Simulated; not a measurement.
A series of calculations on TePtSe

**1. A change**

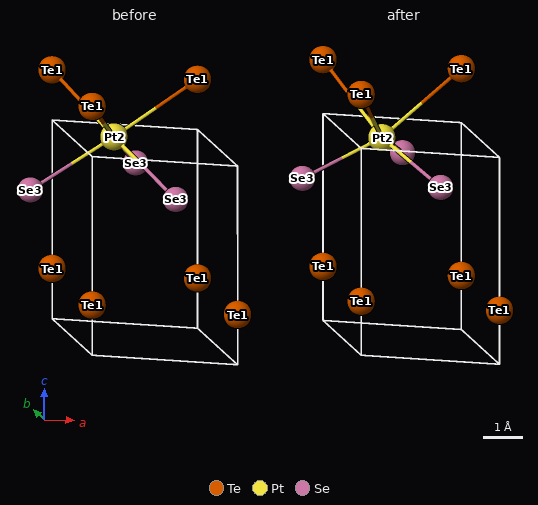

Left: a symmetric starting cell of TePtSe. Right: the same structure after one change, at the same scale. A ball-and-stick model of the cell of the calculation, seen slightly off an axis.

The calculation used DFT PBEsol, scalar-relativistic, plane waves, PAW. Set-up: plane-wave cutoff 420 eV; k-point mesh 12 × 12 × 8; occupations gaussian; smearing width 0.1 eV; no spin polarisation.

**What was changed?**

The cell is strained by +4.1 % along c and −4.9 % across it (volume −5.7 %) and atoms are displaced by up to 0.21 Å (root mean square over those that move 0.16 Å) relative to the cell: Pt2 0.21 Å along −c, Se3 0.16 Å along +c, Te1 0.05 Å along +c. No relaxation follows. The starting cell wasn't computed here and needn't be at equilibrium, so pressure and forces aren't due to the change alone.

**What does the change do?**

Among the bonded contacts that change: Pt–Se 2.589 → 2.346 Å, Pt–Te 2.650 → 2.740 Å. The space group stays P3m1 (No. 156). The pressure is 11.9 GPa (not all of it need come from the change, since the unchanged cell can be under pressure at this level too). The principal stresses (compression positive) are 4.0 GPa along c and 15.9 GPa across it. The largest force is 4 eV/Å, on Pt2, along +c. The forces point straight back along the displacements (cosine −0.99).

**2. A change**

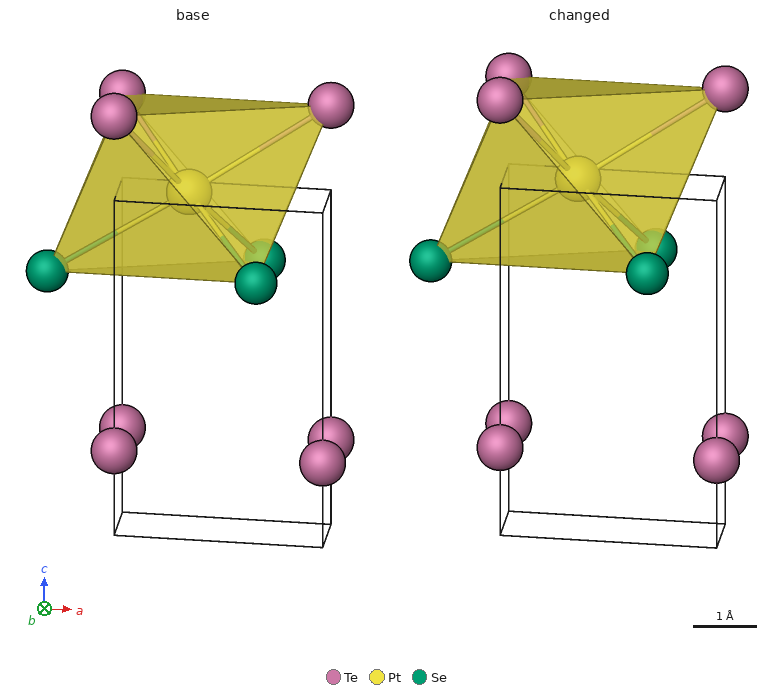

Left: a symmetric starting cell of TePtSe. Right: the same structure after one change, at the same scale. A polyhedral model of the cell of the calculation, seen from a free direction.

Theory: DFT LDA, scalar-relativistic, plane waves, PAW. Settings: plane-wave cutoff 420 eV; k-point mesh 12 × 12 × 8; occupations gaussian; smearing width 0.1 eV; no spin polarisation.

What was changed?

All lengths are scaled by +3.8 % (volume +11.9 %), the atoms keeping their fractional coordinates. No relaxation follows. The starting cell wasn't computed here and needn't be at equilibrium, so pressure and forces aren't due to the change alone.

What does the change do?

The pressure is −12.8 GPa (not all of it need come from the change, since the unchanged cell can be under pressure at this level too). The principal stresses (compression positive) are −11.2 GPa along c and −13.5 GPa across it. The largest force is 1.3 eV/Å, on the Te atom, along −c. Among the bonded contacts that change: Pt–Te 2.650 → 2.751 Å, Pt–Se 2.589 → 2.687 Å. The space group stays P3m1 (No. 156).

**3. Distortion**

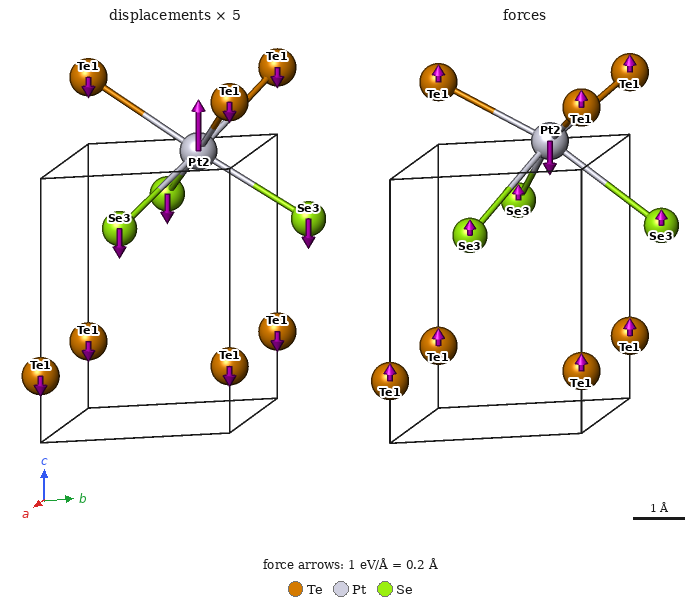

Left: a symmetric starting cell of TePtSe, with purple arrows for the displacements applied to it (without the part that the change of the cell carries along). Right: the displaced structure with the computed forces. Besides, the cell is strained by −0.2 % along c and +1.3 % across it (volume +2.5 %). The picture is a ball-and-stick view of the cell of the calculation, seen slightly off an axis.

Theory: DFT LDA, scalar-relativistic, plane waves, PAW. Set-up: plane-wave cutoff 420 eV; k-point mesh 12 × 12 × 8; occupations gaussian; smearing width 0.1 eV; no spin polarisation.

> Where do the forces point?

Atoms are displaced by up to 0.21 Å (root mean square over those that move 0.15 Å) relative to the cell: Pt2 0.21 Å along +c, Se3 0.12 Å along −c, Te1 0.09 Å along −c. No relaxation follows. The starting cell wasn't computed here and needn't be at equilibrium, so pressure and forces aren't due to the change alone. The pressure is −3.6 GPa (not all of it need come from the change, since the unchanged cell can be under pressure at this level too). The principal stresses (compression positive) are −6.0 GPa along c and −2.3 GPa across it. The largest force is 3.5 eV/Å, on Pt2, along −c. The forces point straight back along the displacements (cosine −0.99). Near-neighbour distances before and after: Pt–Se 2.589 → 2.791 Å, Pt–Te 2.650 → 2.532 Å. The space group stays P3m1 (No. 156).

Wall time of the runs with 3 atoms in the input: PBEsol single point, 8.1 s; LDA single point (2 runs), 11 to 12 s each. They ran on one thread (processor not recorded). Launch command: `dft run input.yaml --threads 1 --pin off --max-ram 1331MiB --backend cpu --events-out ev --progress --plain --runs-dir out`. This isn't a like-for-like benchmark. The program was a development build.
